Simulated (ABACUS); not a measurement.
# SiC (Moissanite 3C) (F-43m) in ABACUS: a series of runs

Aim: see how the results for SiC (Moissanite 3C) move with the level of theory and the settings. Levels: HLE16, LDA. Tasks: relaxation of cell and atoms, single point.

Everything below comes from runs of ABACUS 3.10.1. Logs are shortened: lines on timing, memory, paths and dates and some standing lists are left out, and cuts for length are marked.

**Experimental background.**

From “Insight into the structural, elastic and electronic properties of a new orthorhombic 6O-SiC polytype”, 2020, pmc:7200658, for a bulk crystal of SiC: band gap 2.4 eV (indirect).

The results are compared with them further down.

**1. The crystal as given**

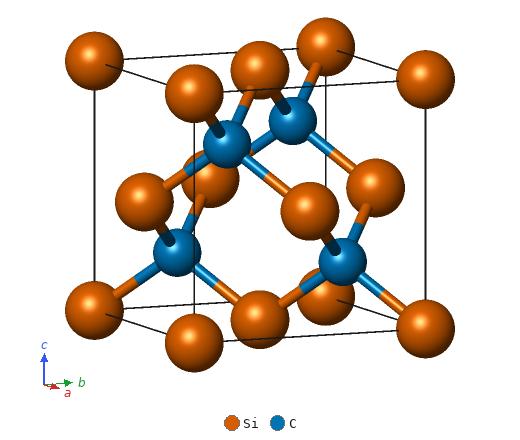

The structure, seen slightly off an axis (silicon orange, carbon blue).

**2. Relaxation of cell and atoms, HLE16**

run_abacus.py reads:

```python
"""Relaxation by an ASE optimiser with ABACUS as a small file-based calculator."""
import re
import subprocess
import numpy as np
from ase.calculators.calculator import Calculator, all_changes
from ase.filters import FrechetCellFilter
from ase.io import read
from ase.optimize import BFGSLineSearch
from ase.stress import full_3x3_to_voigt_6_stress
from ase.units import Bohr, GPa

atoms = read("SiC.xyz")
atoms = atoms[(-atoms.numbers).argsort(kind="stable")]  # ABACUS lists atoms element by element
pseudo = {'Si': '14_Si_4_1.9_1.9_pbe_n_v1.0.upf', 'C': '06_C_4_1.2_1.2_pbe_n_v1.0.upf'}
orbital = {}
magmoms = None
kmesh = [8, 8, 8]
params = {
    'suffix': 'SiC',
    'calculation': 'scf',
    'basis_type': 'pw',
    'pseudo_dir': './',
    'symmetry': 1,
    'dft_functional': 'GGA_XC_HLE16',
    'ecutwfc': 82,
    'pseudo_rcut': 10,
    'nspin': 1,
    'nbands': 8,
    'ks_solver': 'dav',
    'smearing_method': 'fd',
    'smearing_sigma': 0.00367493,
    'scf_thr': 1e-08,
    'scf_nmax': 100,
    'mixing_type': 'broyden',
    'mixing_beta': 0.7,
    'cal_force': 1,
    'cal_stress': 1,
    'kpar': 4,
}

def write_input(atoms):
    symbols = atoms.get_chemical_symbols()
    elements = list(dict.fromkeys(symbols))
    lines = ["ATOMIC_SPECIES"] + [f"{e} {atoms.get_masses()[symbols.index(e)]:.4f} {pseudo[e]}" for e in elements]
    if orbital:
        lines += ["", "NUMERICAL_ORBITAL"] + [orbital[e] for e in elements]
    lines += ["", "LATTICE_CONSTANT", f"{1 / Bohr:.10f}", "", "LATTICE_VECTORS"]
    lines += [" ".join(f"{x:.10f}" for x in v) for v in atoms.cell]
    lines += ["", "ATOMIC_POSITIONS", "Direct"]
    for e in elements:
        lines += ["", e, "0.0", str(symbols.count(e))]
        for i, p in enumerate(atoms.get_scaled_positions(wrap=False)):
            if symbols[i] == e:
                mag = "" if magmoms is None else " mag " + " ".join(str(x) for x in (magmoms[i] if isinstance(magmoms[i], list) else [magmoms[i]]))
                lines.append(" ".join(f"{x:.10f}" for x in p) + " 1 1 1" + mag)
    open("STRU", "w").write("\n".join(lines) + "\n")
    open("KPT", "w").write("K_POINTS\n0\nGamma\n%d %d %d 0 0 0\n" % tuple(kmesh))
    open("INPUT", "w").write("INPUT_PARAMETERS\n" + "".join(f"{k:<20s}{v}\n" for k, v in params.items()))

class Abacus(Calculator):
    implemented_properties = ["energy", "free_energy", "forces", "stress"]

    def calculate(self, atoms=None, properties=("energy",), system_changes=all_changes):
        super().calculate(atoms, properties, system_changes)
        write_input(self.atoms)
        subprocess.run(['mpirun', '-np', '4', 'abacus'], check=True)
        log = open("OUT.SiC/running_scf.log").read()
        if "charge density convergence is achieved" not in log:
            raise RuntimeError("SCF not converged")
        rows = lambda title, n: np.array([l.split()[-3:] for l in log.split(title)[-1].split("\n")[2:2 + n]], float)
        energy = float(re.findall(r"FINAL_ETOT_IS (\S+)", log)[-1])
        stress = -rows("TOTAL-STRESS", 3) / 10 * GPa  # ABACUS prints kbar, compression positive
        self.results = dict(energy=energy, free_energy=energy, forces=rows("TOTAL-FORCE", len(self.atoms)), stress=full_3x3_to_voigt_6_stress(stress))

atoms.calc = Abacus()
opt = BFGSLineSearch(FrechetCellFilter(atoms), logfile="opt.log", trajectory="relax.traj")
print("optimiser converged:", opt.run(fmax=0.03, steps=60))
```

SiC.xyz reads:

```xyz
2
Lattice="0.0000000000 2.1790000000 2.1790000000 2.1790000000 0.0000000000 2.1790000000 2.1790000000 2.1790000000 0.0000000000" Properties=species:S:1:pos:R:3 pbc="T T T"
Si     0.0000000000      0.0000000000      0.0000000000
C      3.2685000000      3.2685000000      3.2685000000
```

Potentials or basis: SPMS ONCV 1.0 PBE, plane waves.

Launch:

```console
> OMP_NUM_THREADS=1 python run_abacus.py > log
```

running log:

```text
ABACUS v3.10.1

               Atomic-orbital Based Ab-initio Computation at UStc

 ------------------------------------------------------------------------------------

 READING GENERAL INFORMATION
                           global_out_dir = OUT.SiC/
                           global_in_card = INPUT
                               pseudo_dir = ./
                              orbital_dir =
                                    DSIZE = 4
                                    GSIZE = 1
[... 5 lines left out ...]

 READING ATOM TYPE 1
                               atom label = Si
                      L=0, number of zeta = 1
                      L=1, number of zeta = 1
                      L=2, number of zeta = 1
             number of atom for this type = 1

 READING ATOM TYPE 2
                               atom label = C
                      L=0, number of zeta = 1
                      L=1, number of zeta = 1
                      L=2, number of zeta = 1
             number of atom for this type = 1

                        TOTAL ATOM NUMBER = 2
DIRECT COORDINATES
    atom                   x                   y                   z     mag                  vx                  vy                  vz
taud_Si1            0.0000000000        0.0000000000        0.0000000000  0.0000        0.0000000000        0.0000000000        0.0000000000
taud_C1            0.7500000000        0.7500000000        0.7500000000  0.0000        0.0000000000        0.0000000000        0.0000000000

                          Volume (Bohr^3) = 116.39
                             Volume (A^3) = 17.2473

 Lattice vectors: (Cartesian coordinate: in unit of a_0)
                   +0            +2.05068            +2.05068
             +2.05068                  +0            +2.05068
             +2.05068            +2.05068                  +0
 Reciprocal vectors: (Cartesian coordinate: in unit of 2 pi/a_0)
            -0.243822           +0.243822           +0.243822
            +0.243822           -0.243822           +0.243822
            +0.243822           +0.243822           -0.243822
 The esolver type has been set to : ksdft_pw

                PAO radial cut off (Bohr) = 10

 Read in pseudopotential file is 14_Si_4_1.9_1.9_pbe_n_v1.0.upf
                     pseudopotential type = NC
          exchange-correlation functional = PBE
                 nonlocal core correction = 1
                        valence electrons = 4
                                     lmax = 2
                           number of zeta = 2
                     number of projectors = 6
                           L of projector = 0
                           L of projector = 0
                           L of projector = 1
                           L of projector = 1
                           L of projector = 2
                           L of projector = 2
 XC functional updated to : GGA_XC_HLE16
          exchange-correlation functional = GGA_XC_HLE16
                PAO radial cut off (Bohr) = 10

 Read in pseudopotential file is 06_C_4_1.2_1.2_pbe_n_v1.0.upf
                     pseudopotential type = NC
          exchange-correlation functional = PBE
                 nonlocal core correction = 1
                        valence electrons = 4
                                     lmax = 1
                           number of zeta = 2
                     number of projectors = 4
                           L of projector = 0
                           L of projector = 0
                           L of projector = 1
                           L of projector = 1
 XC functional updated to : GGA_XC_HLE16
          exchange-correlation functional = GGA_XC_HLE16
     initial pseudo atomic orbital number = 8

 SETUP THE ELECTRONS NUMBER
            electron number of element Si = 4
      total electron number of element Si = 4
             electron number of element C = 4
       total electron number of element C = 4
            AUTOSET number of electrons:  = 8
                           occupied bands = 4
                                   NBANDS = 8
                                   NLOCAL = 18

 SETUP THE PLANE WAVE BASIS
 energy cutoff for charge/potential (unit:Ry) = 328
            fft grid for charge/potential = [ 32, 32, 32 ]
                        fft grid division = [ 1, 1, 1 ]
        big fft grid for charge/potential = [ 32, 32, 32 ]
                                     nbxx = 32768
                                     nrxx = 32768

 SETUP PLANE WAVES FOR CHARGE/POTENTIAL
                    number of plane waves = 11647
                         number of sticks = 673

 PARALLEL PW FOR CHARGE/POTENTIAL
[... 62 lines left out ...]
                   Input type of k points = Monkhorst-Pack(Gamma)
                                   nkstot = 512
                       right hand lattice = 1
(for reciprocal lattice: )
                             BRAVAIS TYPE = 2
[... 9 lines left out ...]
                               nkstot_ibz = 29
K-POINTS REDUCTION ACCORDING TO SYMMETRY
     IBZ    DIRECT_X    DIRECT_Y    DIRECT_Z  WEIGHT  ibz2bz
       1  0.00000000  0.00000000  0.00000000  0.0020       0
       2  0.12500000  0.12500000  0.12500000  0.0156       1
       3  0.25000000  0.25000000  0.25000000  0.0156       2
       4  0.37500000  0.37500000  0.37500000  0.0156       3
       5  0.50000000  0.50000000  0.50000000  0.0078       4
       6  0.12500000  0.12500000  0.00000000  0.0117       9
[... 21 lines left out ...]
      28 -0.12500000  0.50000000  0.37500000  0.0234     101
      29  0.50000000  0.25000000 -0.25000000  0.0117     166

                               nkstot now = 29
[... K-POINTS DIRECT COORDINATES: 29 rows ...]

           k-point number in this process = 8
       minimum distributed K point number = 7
[... stars of the k points ...]

[... K-POINTS CARTESIAN COORDINATES: 8 rows ...]

[... K-POINTS DIRECT COORDINATES: 8 rows ...]

 SETUP PLANE WAVES FOR WAVE FUNCTIONS
     energy cutoff for wavefunc (unit:Ry) = 82
              fft grid for wave functions = [ 32, 32, 32 ]
                    number of plane waves = 1837
                         number of sticks = 199

 PARALLEL PW FOR WAVE FUNCTIONS
     PROC   COLUMNS(POT)             PW
        1            199           1837
 --------------- sum -------------------
        1            199           1837

 SETUP NONLOCAL PSEUDOPOTENTIALS IN PLANE WAVE BASIS
 Si non-local projectors:
 projector 1 L=0
 projector 2 L=0
 projector 3 L=1
 projector 4 L=1
 projector 5 L=2
 projector 6 L=2
 C non-local projectors:
 projector 1 L=0
 projector 2 L=0
 projector 3 L=1
 projector 4 L=1
      TOTAL NUMBER OF NONLOCAL PROJECTORS = 26

 Init Non-Local PseudoPotential table :
 Init Non-Local-Pseudopotential done.

                                     npwx = 1476

 Make real space PAO into reciprocal space.
       max mesh points in Pseudopotential = 1001
     dq(describe PAO in reciprocal space) = 0.01
                                    max q = 1091

 number of pseudo atomic orbitals for Si is 2
WARNING: norm of atomic wavefunction # 2 of atomic type Si is 0.999847, renormalized

 number of pseudo atomic orbitals for C is 2
WARNING: norm of atomic wavefunction # 2 of atomic type C is 0.999989, renormalized

 -------------------------------------------
 SELF-CONSISTENT
 -------------------------------------------
                                 init_chg = atomic

 PW ALGORITHM --------------- ION=   1  ELEC=   1--------------------------------

 Density error is 0.691745316638
                          Error Threshold = 0.01
----------------------------------------------------------
     Energy           Rydberg                 eV
----------------------------------------------------------
 E_KohnSham     -21.9088328406       -298.0849631618
 E_Harris       -20.7813756220       -282.7451207380
 E_Fermi        0.5257854002         7.1536773683
----------------------------------------------------------
[... 75 lines left out ...]
 Density error is 2.77738482821e-10
                          Error Threshold = 2.13016893392e-10
----------------------------------------------------------
     Energy           Rydberg                 eV
----------------------------------------------------------
 E_KohnSham     -22.0849213670       -300.4807704735
 E_KS(sigma->0) -22.0849213670       -300.4807704734
 E_Harris       -22.0848948043       -300.4804090690
 E_band         1.5232921039         20.7254523316
 E_one_elec     7.2336908075         98.4194125521
 E_Hartree      2.4519893383         33.3610264357
 E_xc           -9.5295745049        -129.6565127827
 E_Ewald        -22.2410270078       -302.6046966784
 E_entropy(-TS) -0.0000000000        -0.0000000002
 E_descf        0.0000000000         0.0000000000
 E_exx          0.0000000000         0.0000000000
 E_Fermi        0.7144827820         9.7210369586
----------------------------------------------------------

 charge density convergence is achieved
 final etot is -300.48077047 eV
 EFERMI = 9.7210369586 eV

 STATE ENERGY(eV) AND OCCUPATIONS    NSPIN == 1
 1/8 kpoint (Cartesian) = 0.0000 0.0000 0.0000 (1459 pws)
       1       -7.79257     0.00390625
       2        8.78519     0.00390625
       3        8.78519     0.00390625
       4        8.78519     0.00390625
       5        17.6275    8.26594e-72
       6        17.8373    1.24435e-73
       7        17.8373    1.24435e-73
       8        17.8373    1.24435e-73
[... 41 lines left out ...]
 6/8 kpoint (Cartesian) = 0.0000 0.0000 0.060956 (1439 pws)
       1       -7.33405      0.0234375
       2        7.76454      0.0234375
       3        8.06915      0.0234375
       4        8.06915      0.0234375
       5        16.6472    1.62196e-62
       6        18.3567    2.29894e-77
       7        18.9743    9.93359e-83
       8        18.9743    9.93359e-83

[... levels at 2 further k points ...]

------------------------------------------------------------------------------------------
 TOTAL-FORCE (eV/Angstrom)
------------------------------------------------------------------------------------------
                       Si1         0.0000000000         0.0000000000         0.0000000000
                        C1         0.0000000000         0.0000000000         0.0000000000
------------------------------------------------------------------------------------------

----------------------------------------------------------------
 TOTAL-STRESS (KBAR)
----------------------------------------------------------------
        -0.1958018903         0.0000000000         0.0000000000
        -0.0000000000        -0.1958018903         0.0000000000
        -0.0000000000         0.0000000000        -0.1958018903
----------------------------------------------------------------
 TOTAL-PRESSURE: -0.195802 KBAR

 --------------------------------------------
 !FINAL_ETOT_IS -300.4807704734888603 eV
 --------------------------------------------
```

Wall time 12 s (4 MPI ranks of Intel Xeon Platinum 8259CL at 2.50GHz (Skylake/Cascade Lake), shared host); peak memory 0.36 GiB.

Results:

| Quantity | Value |
| --- | --- |
| Free energy | -300.4808 eV |
| Relaxed volume | 8.62 Å³/atom |
| Relaxed cell | a = 2.900 Å, b = 2.900 Å, c = 2.900 Å, α = 60.00°, β = 60.00°, γ = 60.00° |
| Space group after relaxing | F-43m (No. 216) |
| Energy gained by relaxing | 256.2 meV/atom |
| Ionic steps | 4 |
| Pressure after relaxing | 0.0 GPa |
| Band gap on the k mesh | 1.93 eV, indirect (least direct gap 5.30 eV) |

The path:
| step | energy change (eV) | largest force (eV/Å) | pressure (GPa) | volume (Å³) |
| --- | --- | --- | --- | --- |
| 1 | 0.0000 | 0.0000 | -41.27 | 20.69 |
| 2 | -0.5061 | 0.0000 | -6.07 | 17.59 |
| 3 | -0.5122 | 0.0000 | 1.17 | 17.18 |
| 4 | -0.5124 | 0.0000 | -0.02 | 17.25 |

Final structure:
```cif
data_structure
_symmetry_space_group_name_H-M 'P 1'
_symmetry_Int_Tables_number 1
_cell_length_a 2.9001
_cell_length_b 2.9001
_cell_length_c 2.9001
_cell_angle_alpha 60.000
_cell_angle_beta 60.000
_cell_angle_gamma 60.000
_cell_volume 17.25
loop_
_atom_site_label
_atom_site_type_symbol
_atom_site_fract_x
_atom_site_fract_y
_atom_site_fract_z
_atom_site_occupancy
Si1 Si 0.00000 0.00000 0.00000 1
C1 C 0.75000 0.75000 0.75000 1
```

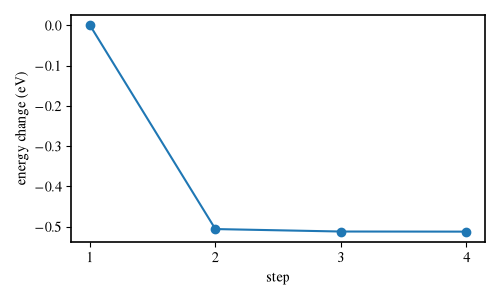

Energy along the run.

Caveat: the volume moved by over 15 % within the run, which can make the end points rough; the potentials were made for a functional far from this one; the potentials were made for another functional, which shifts forces and pressure; the volume moved by -17 % from the deposited cell, more than functionals usually miss. A k mesh can miss the band edges.

**3. Single point, LDA**

run_abacus.py reads:

```python
"""ABACUS run from a structure file: ASE reads it, the script writes STRU, KPT and INPUT."""
import re
import subprocess
from ase.io import read
from ase.units import Bohr

atoms = read("POSCAR")
atoms = atoms[(-atoms.numbers).argsort(kind="stable")]  # ABACUS lists atoms element by element
pseudo = {'Si': 'si_lda_v1.uspp.F.UPF', 'C': 'c_lda_v1.2.uspp.F.UPF'}
orbital = {}
magmoms = None
kmesh = [8, 8, 8]
params = {
    'suffix': 'SiC',
    'calculation': 'scf',
    'basis_type': 'pw',
    'pseudo_dir': './',
    'symmetry': 1,
    'dft_functional': 'pz',
    'ecutwfc': 40,
    'pseudo_rcut': 10,
    'nspin': 1,
    'nbands': 14,
    'ks_solver': 'dav',
    'smearing_method': 'fd',
    'smearing_sigma': 0.00367493,
    'scf_thr': 1e-08,
    'scf_nmax': 100,
    'mixing_type': 'broyden',
    'mixing_beta': 0.7,
    'cal_force': 1,
    'cal_stress': 1,
    'ecutrho': 320,
    'out_chg': 1,
    'kpar': 4,
}

symbols = atoms.get_chemical_symbols()
elements = list(dict.fromkeys(symbols))
lines = ["ATOMIC_SPECIES"] + [f"{e} {atoms.get_masses()[symbols.index(e)]:.4f} {pseudo[e]}" for e in elements]
if orbital:
    lines += ["", "NUMERICAL_ORBITAL"] + [orbital[e] for e in elements]
lines += ["", "LATTICE_CONSTANT", f"{1 / Bohr:.10f}", "", "LATTICE_VECTORS"]
lines += [" ".join(f"{x:.10f}" for x in v) for v in atoms.cell]
lines += ["", "ATOMIC_POSITIONS", "Direct"]
for e in elements:
    lines += ["", e, "0.0", str(symbols.count(e))]
    for i, p in enumerate(atoms.get_scaled_positions(wrap=False)):
        if symbols[i] == e:
            mag = "" if magmoms is None else " mag " + " ".join(str(x) for x in (magmoms[i] if isinstance(magmoms[i], list) else [magmoms[i]]))
            lines.append(" ".join(f"{x:.10f}" for x in p) + " 1 1 1" + mag)
open("STRU", "w").write("\n".join(lines) + "\n")
open("KPT", "w").write("K_POINTS\n0\nGamma\n%d %d %d 0 0 0\n" % tuple(kmesh))
open("INPUT", "w").write("INPUT_PARAMETERS\n" + "".join(f"{k:<20s}{v}\n" for k, v in params.items()))

done = subprocess.run(['mpirun', '-np', '4', 'abacus'])
if done.returncode:
    raise SystemExit(done.returncode)
log = open("OUT.SiC/running_scf.log").read()
print("final energy (eV):", re.findall(r"FINAL_ETOT_IS (\S+)", log))
```

POSCAR reads:

```
SiC
1.0
    0.0000000000      2.1790000000      2.1790000000
    2.1790000000      0.0000000000      2.1790000000
    2.1790000000      2.1790000000      0.0000000000
Si C
1 1
Direct
    0.0000000000      0.0000000000      0.0000000000
    0.7500000000      0.7500000000      0.7500000000
```

Potentials or basis: GBRV ultrasoft 1.5 LDA, plane waves.

Launch:

```console
> OMP_NUM_THREADS=1 python run_abacus.py > log
```

It took 7.9 s on 4 MPI ranks of Intel Xeon Platinum 8259CL at 2.50GHz (Skylake/Cascade Lake), shared host; peak memory 0.44 GiB.

Results (log left out):

```yaml
Free_energy: -288.4374 eV
Pressure: -4.6 GPa
Band_gap_on_the_k_mesh: 1.32 eV, indirect (least direct gap 4.51 eV)
```

Levels at points of the mesh, in eV from the valence-band top:
```
           k point  band 1  band 2  band 3  band 4  band 5  band 6  band 7  band 8  band 9
(0.00, 0.00, 0.00)  -15.32    0.00    0.00    0.00    6.28    7.19    7.19    7.19   14.46
(0.50, 0.50, 0.50)  -11.70   -8.56   -1.06   -1.06    5.39    7.14    7.14    9.92   15.92
(0.50, 0.50, 0.00)  -10.21   -7.82   -3.20   -3.20    1.32    4.19   13.82   13.82   14.54
```

**4. Comparison with measurements**

Step 3. Against the measured gap of SiC, 2.4 eV (indirect; quoted in “Insight into the structural, elastic and electronic properties of a new orthorhombic 6O-SiC polytype”, 2020, pmc:7200658), the calculated 1.32 eV is off by -1.08 eV. The value is that of LDA on a finite k mesh, which can miss the band edges, without temperature or zero-point motion. Semilocal functionals fall short of measured gaps as a rule.
